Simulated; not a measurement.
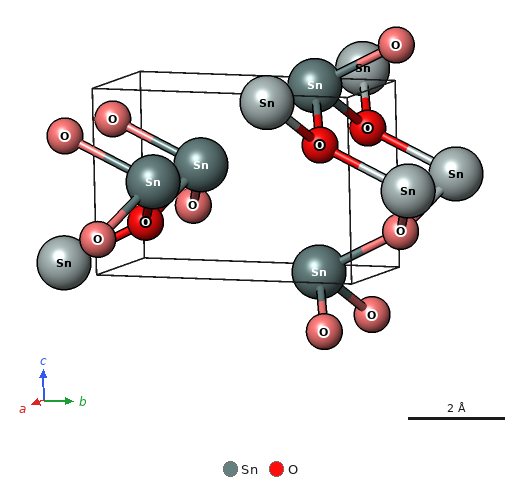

**Figure 1.** The structure as given in the input (ball-and-stick view of the cell of the calculation, seen slightly off an axis; neighbours outside the cell are drawn fainter).

# Single-point calculation of SnO

System: SnO (P1, 4 atoms in the cell).
Method: DFT PBEsol, scalar-relativistic, plane waves, PAW, no spin polarisation.

The structure derives from a Materials Project entry. It belongs to a series of runs on one base structure; here: all atoms moved at random (sigma 0.03 A a component), cell strained at random (sigma 0.03). Figures and captions count atoms from 1; the log counts them from 0 in places.

**The program's output**
```
Engine: dft, aarch64-unknown-linux-gnu
Pseudopotentials: kind: paw
Pseudopotential: Sn, paw, valence charge 14, recommended cutoff 420 eV (normal), Sn.paw
Pseudopotential: O, paw, valence charge 6, recommended cutoff 420 eV (normal), O.paw
Functional definition: PBEsol
  exchange = pbesol_x
  correlation = pbesol_c
Crystal: 4 atoms, lattice volume = 74.401 Å³
Basis set: ecut = 420 eV, 1471 PW (Γ), exchange–correlation on 48×80×54 points (8 copies of the dense FFT grid, shifted against one another)
Bands: 24, of which v1, the nominal top of the filled ones, is band 20 counted from 1 (19 counted from 0)
Symmetry: 1 space group operations
Space group: P1 (ITA 1), of the structure as read, at distance tolerance 4.2e-5 Å
k-points: 148 of 288 (time reversal used)
Non-local potential: Sn, projectors of the file, l = 0: 2, l = 1: 2, l = 2: 2, l = 3: 2
Non-local potential: O, projectors of the file, l = 0: 2, l = 1: 2, l = 2: 1
PAW form: soft (Blöchl's): semilocal exchange-correlation on the pseudo side does not see the compensation charge
PAW frozen core: Sn, regenerated for the run's functional, and the local potential with it (the file was generated under x = pbe(κ = 0.804, μ = 0.2195149727645171), c = pbe(β = 0.06672455060314922))
PAW frozen core: O, regenerated for the run's functional, and the local potential with it (the file was generated under x = pbe(κ = 0.804, μ = 0.2195149727645171), c = pbe(β = 0.06672455060314922))
PAW one-centre angular grid: Sn, 590 points (default); XC on 64 Gauss nodes
PAW one-centre angular grid: O, 110 points (default); XC on 64 Gauss nodes
Initial density: superposition of atomic densities (neutral atoms: chi_scale 0, normalization atom), corrected by the library's trained network
Initial wavefunctions: pseudopotential atomic-orbital guess
Functional: x = pbesol(κ = 0.804, μ = 0.12345679012345678), c = pbesol(β = 0.046)
SCF iter   1: F=—  HF=-13020.761778 eV  |F-HF|=—  |Δ(HF+E_count)|=         —  Δρ=1.31e-2  dr2=1.16e-1  ethr=1.77e-3  ⟨swp⟩=6.2  Hψ=16677  notcnv=0
preconditioner: auto → Resta (q_TF=auto, 2.460 Å⁻¹)  ε∞=3.3  [insulator: Δε(μ)=1.233 eV  Ē_g=17.942 eV  σ=0.050 eV  W_gap=1.00  n_scr=18 (ndim 8)  ℏωp=27.2 eV  f_vac=0.000  D(μ)=0.00/eV (n_scr^D=0)  ε∞_Penn≈3.3]
SCF iter   2: F=—  HF=-13020.737616 eV  |F-HF|=—  |Δ(HF+E_count)|=   2.42e-2  Δρ=3.18e-3  dr2=7.84e-3  ethr=2.89e-4  ⟨swp⟩=2.4  Hψ=5938  notcnv=0
SCF iter   3: F=—  HF=-13020.736251 eV  |F-HF|=—  |Δ(HF+E_count)|=   1.36e-3  Δρ=8.06e-4  dr2=2.94e-4  ethr=1.96e-5  ⟨swp⟩=2.0  Hψ=4614  notcnv=0
SCF iter   4: F=—  HF=-13020.736253 eV  |F-HF|=—  |Δ(HF+E_count)|=   2.13e-6  Δρ=8.88e-5  dr2=5.98e-6  ethr=7.34e-7  ⟨swp⟩=2.0  Hψ=4738  notcnv=0
SCF iter   5: F=—  HF=-13020.736251 eV  |F-HF|=—  |Δ(HF+E_count)|=   1.95e-6  Δρ=3.34e-5  dr2=7.57e-7  ethr=1.49e-8  ⟨swp⟩=2.0  Hψ=6512  notcnv=0
SCF iter   6: F=-13020.736252 eV  HF=-13020.736252 eV  |F-HF|=1.26e-8  |Δ(HF+E_count)|=   4.17e-7  Δρ=6.70e-6  dr2=3.33e-8  ethr=2.50e-10  ⟨swp⟩=11.8  Hψ=28047  notcnv=0
SCF 1 converged in 6 iterations: F = -13020.736252 eV  dr2 = 3.33e-8
  greatest PAW one-centre occupation: 0.993 electrons in one spin orbital (limit 2), on the Sn atom at site 1 (counted from 0), in its partial waves of l = 2
```

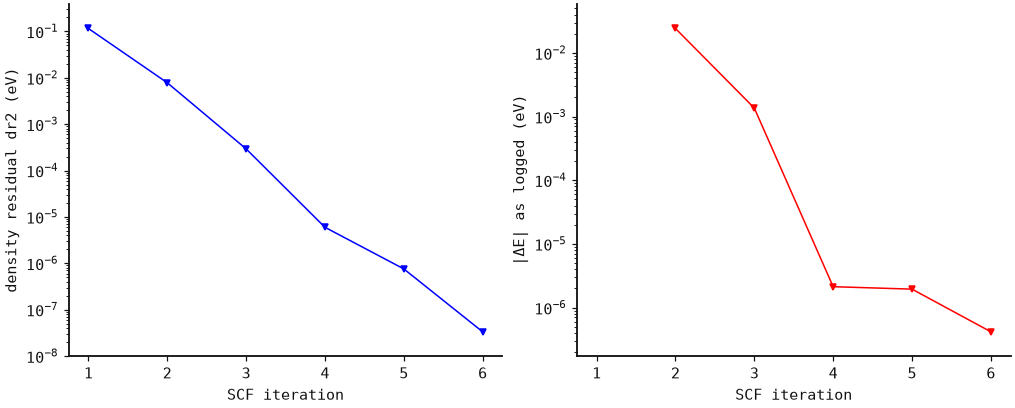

**Figure 2.** Convergence of the self-consistent field: density residual dr2 and size of the energy change against the SCF iteration. The residual falls at every step.

```
SCF converged after 6 iterations
Free energy (F): -13020.736252 eV
Harris-Foulkes:  -13020.736252 eV  (|F-HF|=1.26e-8)
Internal energy: -13020.736252 eV  (E = F + TS)
E sigma→0 (E₀):  -13020.736252 eV
Fermi energy:    9.032846 eV
--- Per-component energies (eV) ---
  E_band       = -226.372555
  E_kinetic    = 726.753544
  E_local      = -2999.439047  (includes V_loc(G=0)·N_el)
  E_nonlocal   = 37.020979
  E_hartree    = 1586.201855
  E_xc         = -904.668972
  E_vxc        = -381.286194  (∫ρ·V_xc dr)
  E_paw        = -8435.883317  (= ΣΔE_a)
  E_vpaw       = -781.837250  (= ΣTr[D̂ρ^β])
  E_aug_tail   = 0.004844  (compensation charges beyond the density's cutoff)
  E_ewald      = -3031.366394
  E_core_change = 0.640255  (= ΣΔE_core)
  E_smearing   = -0.000000  (= −TS)
  E_closure    = 0.000000  (closes the sum)
  Σ components = -13020.736252   (vs F -13020.736252, Δ=0.00e0)
--- Forces (eV/Å), atoms counted from 1 ---
  atom   1  Sn    -1.14548467     0.72636937     0.64883068
  atom   2  Sn    -1.09659551    -2.04644078     0.84245243
  atom   3  O      1.17270248     0.92624593    -1.07324181
  atom   4  O      1.06932728     0.39379364    -0.41787793
  max |Σ_I F_I| component: 1.63e-4 eV/Å
--- Stress (GPa, compression-positive) ---
        8.799066      -0.665265      -6.444993
       -0.665266       6.144284       0.792720
       -6.444992       0.792720       6.090635
  P = ⅓ Tr σ = 7.0113 GPa (70.113 kbar)
--- Band table (eV; the first three rows and the last of 148) ---
  k-point 0: bands = ["-13.2939", "-12.7977", "-12.6745", "-12.5916", "-12.5404", "-12.5095", "-12.4536", "-12.4101", "-12.3117", "-12.2638", "-11.2242", "-8.9619", "0.2640", "2.3048", "3.6564", "3.6737", "4.1581", "5.0614", "5.7810", "8.3710", "11.0769", "11.4534", "14.2825", "14.4786"]
  k-point 1: bands = ["-13.2757", "-12.8537", "-12.6691", "-12.6033", "-12.5417", "-12.5083", "-12.4479", "-12.4133", "-12.3112", "-12.2647", "-11.0465", "-9.1001", "0.2941", "2.2042", "3.4893", "3.7995", "4.2838", "4.9885", "6.0673", "7.9546", "10.9051", "11.5367", "13.4187", "14.3425"]
  k-point 2: bands = ["-13.2222", "-12.9772", "-12.6608", "-12.6163", "-12.5424", "-12.5043", "-12.4397", "-12.4167", "-12.3096", "-12.2654", "-10.6077", "-9.4798", "0.4651", "1.6490", "3.7528", "4.0875", "4.5462", "4.7771", "6.3510", "7.0675", "10.6615", "11.2815", "12.9653", "14.2242"]
  k-point 147: bands = ["-13.3491", "-13.2044", "-12.6296", "-12.5877", "-12.5354", "-12.4742", "-12.4429", "-12.3630", "-12.3076", "-12.2338", "-9.5411", "-9.0614", "0.0887", "0.4345", "3.3226", "3.5827", "4.2556", "4.5399", "7.6634", "8.0483", "10.4209", "11.1154", "12.3667", "12.5846"]
```

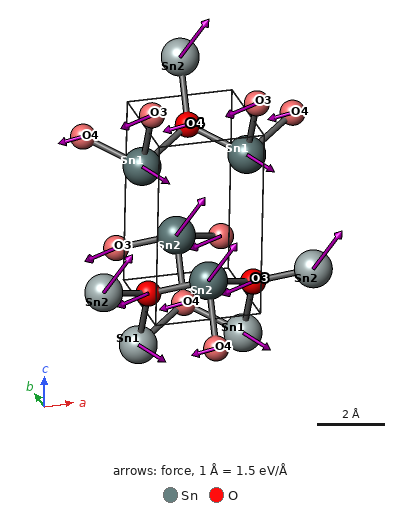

**Figure 3.** Forces on the atoms as pink arrows (ball-and-stick view of the cell of the calculation, set on other vectors, seen at an oblique angle; neighbours outside the cell are drawn fainter; atoms are numbered from 1 in the order of the input). The largest act on Sn2 (2.47 eV/Å); O3 (1.84 eV/Å); Sn1 (1.50 eV/Å); O4 (1.21 eV/Å). The geometry is not a stationary point of this energy.

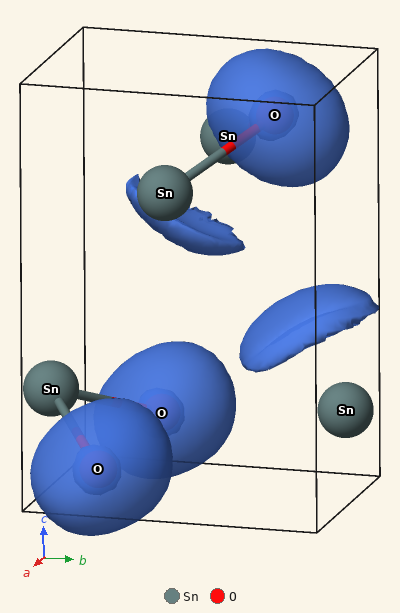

**Figure 4.** Isosurface of the electron localisation function at 0.65 (blue), seen slightly off an axis. Core shells and regions of very low density are left out. Sticks mark near contacts. The outline is the cell set on symmetry axes. Profiles from the grid: Sn–O (1.98 Å): the ELF is about 0.25 at the midpoint. Sn–O (2.04 Å): the ELF is about 0.25 at the midpoint. The fields are those of the smooth PAW valence density.

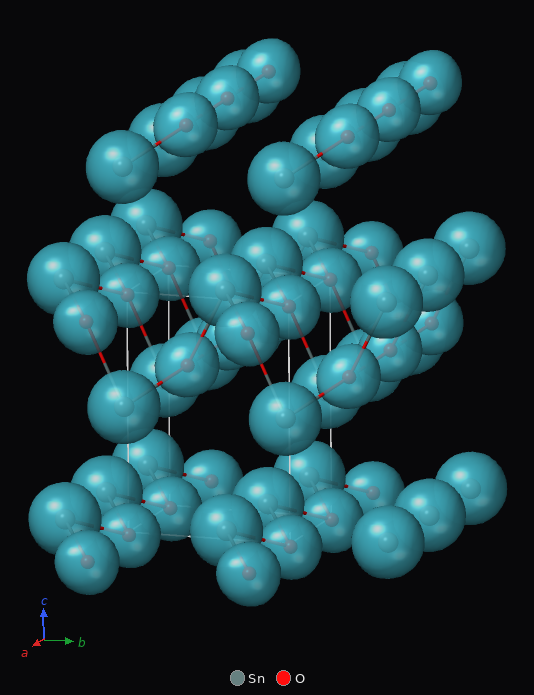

**Figure 5.** Isosurface of the valence charge density (pseudo) at 1 e/Å³ (cyan), seen slightly off an axis. Sticks mark near contacts. The outline is the cell set on symmetry axes. At this value the density breaks into separate islands; it holds about 70 % of the electrons treated as valence (semicore included). It is pinched off along the Sn–O (1.98 Å), Sn–O (2.04 Å), Sn–O (2.14 Å) and Sn–O (2.22 Å) contacts. On the grid the lowest density along these lines, outside the cores, is 0.8 e/Å³ (Sn–O, 1.98 Å), 0.68 e/Å³ (Sn–O, 2.04 Å), 0.56 e/Å³ (Sn–O, 2.14 Å) and 0.47 e/Å³ (Sn–O, 2.22 Å).

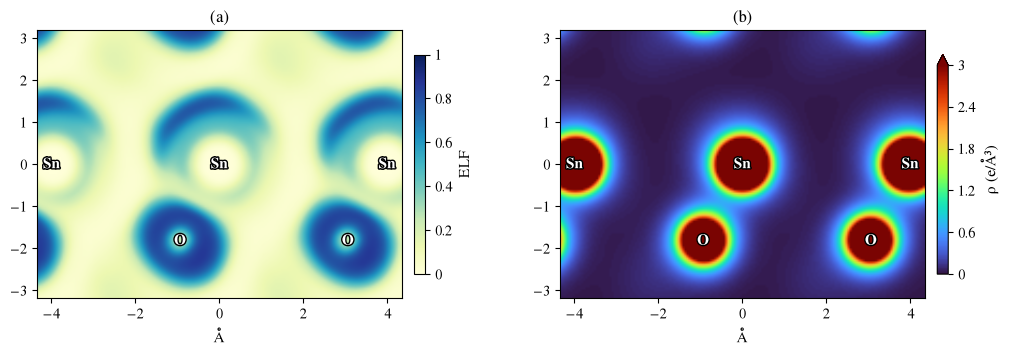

**Figure 6.** (a) electron localisation function; (b) valence electron density on the (100) plane of the conventional cell. Atoms in the plane: Sn and O. Sn–O (2.04 Å): ρ at the midpoint is about 0.68 e/Å³; the ELF is about 0.25 at the midpoint. Away from the nuclei the density in this plane falls to 0.03 e/Å³ at its lowest.

The run was set up as follows.

**Input**
```yaml
crystal:
  lattice:
    - [3.2947296765, 0.0345498169, 0.11965054]
    - [0.0584318814, 5.6708029998, 0.011882504]
    - [0.1505693704, 0.0088414973, 3.9880210846]
  atoms:
    - { symbol: Sn, position: [0.0079723308, 0.231716893, 0.5112960176] }
    - { symbol: Sn, position: [0.5055998716, 0.7799418829, 0.0088818814] }
    - { symbol: O, position: [-0.0058205024, 0.8874335333, 0.7392167085] }
    - { symbol: O, position: [0.4922483, 0.1009076909, 0.2406073925] }
basis:
  ecutwfc: 420
kpoints:
  mp_grid: { grid: [8, 6, 6] }
hamiltonian:
  xc: pbesol
scf:
  occupations: { method: gaussian, width: 0.05 }
output:
  forces: true
  stress: true
  eigenvalues: true
  write_density: true
  write_potential: true
  elf: true
  volumetric_format: npy
```

Run as:
```bash
dft run input.yaml --threads 2 --pin off --max-ram 5120MiB --backend cpu --events-out ev --progress --plain --runs-dir out
```

**Summary**

| quantity | value |
| --- | --- |
| outcome | converged |
| space group (tolerance 0.01 Å) | P1 (1) |
| electrons treated | 40 |
| free energy | −13020.7363 eV |
| Fermi energy | 9.033 eV |
| gap on the k-point mesh | 1.32 eV |
| pressure | 7.01 GPa |
| largest force (length of the vector) | 2.470 eV/Å |
| hardware | 2 threads of Arm Neoverse V2, 24 GiB of memory available, shared host |
| wall time | 14 s (CPU time 28 s) |
| peak memory | 0.52 GiB |

The cell is under a pressure of 7.0 GPa at this level, so it is not at its volume of zero pressure.
